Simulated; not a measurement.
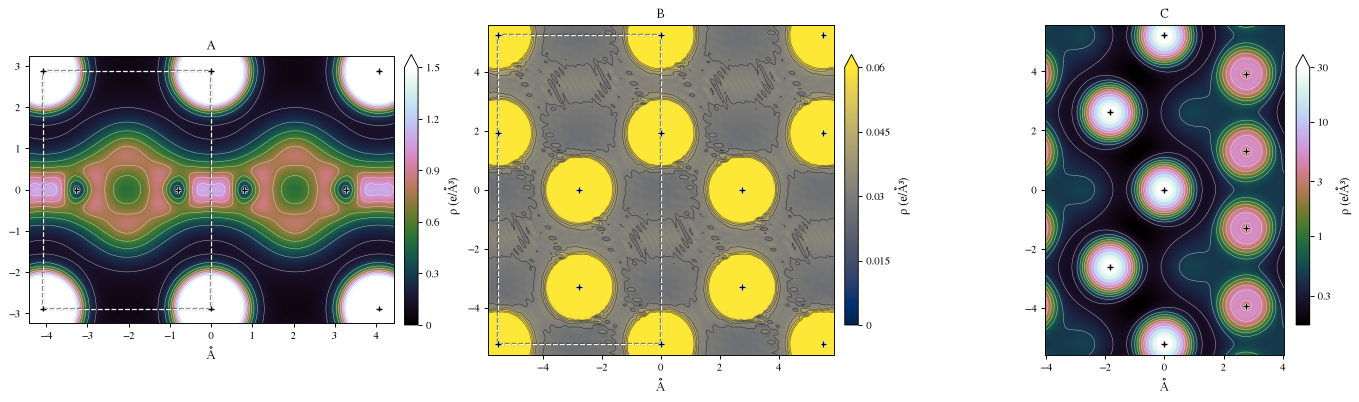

The valence charge density (pseudo) of 3 systems, each on a plane through atoms (crosses mark nuclei in the plane).

These are results of DFT PBEsol, scalar-relativistic, plane waves, PAW, not measurements.

System 1: Na2Au, the (11̄0) plane of the conventional cell. Space group I4/mcm.

```xyz
12
Lattice="7.4170 0.0000 0.0000 0.0000 7.4170 0.0000 0.0000 0.0000 5.5220" Properties=species:S:1:pos:R:3 pbc="T T T"
Na    4.8804    1.1719    0.0000
Na    1.1719    4.8804    2.7610
Na    2.5366    1.1719    2.7610
Na    6.2451    4.8804    0.0000
Na    2.5366    6.2451    0.0000
Na    6.2451    2.5366    2.7610
Na    1.1719    2.5366    0.0000
Na    4.8804    6.2451    2.7610
Au    0.0000    0.0000    4.1415
Au    3.7085    3.7085    1.3805
Au    0.0000    0.0000    1.3805
Au    3.7085    3.7085    4.1415
```

System 2: HfW2, the (101) plane of the conventional cell. Space group Fd-3m; changed on purpose from its base cell (volume × 0.94); computed pressure about 16 GPa in this cell.

```yaml
crystal:
  lattice:
    - [7.38774, 0.00000, 0.00000]
    - [0.00000, 7.38774, 0.00000]
    - [0.00000, 0.00000, 7.38774]
  atoms:
    - { symbol: Hf, position: [0.00000, 0.00000, 0.00000] }
    - { symbol: Hf, position: [0.50000, 0.50000, 0.00000] }
    - { symbol: Hf, position: [0.50000, 0.00000, 0.50000] }
    - { symbol: Hf, position: [0.00000, 0.50000, 0.50000] }
    - { symbol: Hf, position: [0.25000, 0.25000, 0.25000] }
    - { symbol: Hf, position: [0.75000, 0.75000, 0.25000] }
    - { symbol: Hf, position: [0.75000, 0.25000, 0.75000] }
    - { symbol: Hf, position: [0.25000, 0.75000, 0.75000] }
    - { symbol: W, position: [0.62500, 0.12500, 0.12500] }
    - { symbol: W, position: [0.12500, 0.62500, 0.12500] }
    - { symbol: W, position: [0.12500, 0.12500, 0.62500] }
    - { symbol: W, position: [0.62500, 0.62500, 0.62500] }
    - { symbol: W, position: [0.62500, 0.37500, 0.37500] }
    - { symbol: W, position: [0.12500, 0.87500, 0.37500] }
    - { symbol: W, position: [0.12500, 0.37500, 0.87500] }
    - { symbol: W, position: [0.62500, 0.87500, 0.87500] }
    - { symbol: W, position: [0.87500, 0.37500, 0.12500] }
    - { symbol: W, position: [0.37500, 0.87500, 0.12500] }
    - { symbol: W, position: [0.37500, 0.37500, 0.62500] }
    - { symbol: W, position: [0.87500, 0.87500, 0.62500] }
    - { symbol: W, position: [0.87500, 0.12500, 0.37500] }
    - { symbol: W, position: [0.37500, 0.62500, 0.37500] }
    - { symbol: W, position: [0.37500, 0.12500, 0.87500] }
    - { symbol: W, position: [0.87500, 0.62500, 0.87500] }
```

System 3: YB6, the (101) plane of the conventional cell. Space group Pm-3m; computed without spin polarisation.

```yaml
crystal:
  lattice:
    - [4.07544, 0.00000, 0.00000]
    - [0.00000, 4.07544, 0.00000]
    - [0.00000, 0.00000, 4.07544]
  atoms:
    - { symbol: Y, position: [0.00000, 0.00000, 0.00000] }
    - { symbol: B, position: [0.19881, 0.50000, 0.50000] }
    - { symbol: B, position: [0.50000, 0.19881, 0.50000] }
    - { symbol: B, position: [0.80119, 0.50000, 0.50000] }
    - { symbol: B, position: [0.50000, 0.80119, 0.50000] }
    - { symbol: B, position: [0.50000, 0.50000, 0.19881] }
    - { symbol: B, position: [0.50000, 0.50000, 0.80119] }
```

### Which map belongs to which system?

Panel A is system 3, YB6: the plane holds Y and B. B–B (1.62 Å): ρ at the midpoint is about 1.1 e/Å³. Panel B is system 1, Na2Au: the plane holds Na. Na–Na (3.31 Å): ρ is about 0.03 e/Å³ halfway. Panel C is system 2, HfW2: the plane holds Hf and W. W–W (2.61 Å): ρ is about 0.5 e/Å³ halfway.

Cost: 3 timed runs behind this (PBEsol single point; inputs of 6 to 7 atoms) needed 6.9 to 27 s of wall time each, on 1 to 2 threads of Arm Neoverse V1 or Intel Xeon 6975P-C (Granite Rapids). Launch command of the longest: `dft run input.yaml --threads 1 --pin off --max-ram 2560MiB --backend cpu --events-out ev --progress --plain --runs-dir out`. The hosts were shared, and the program was a development build.
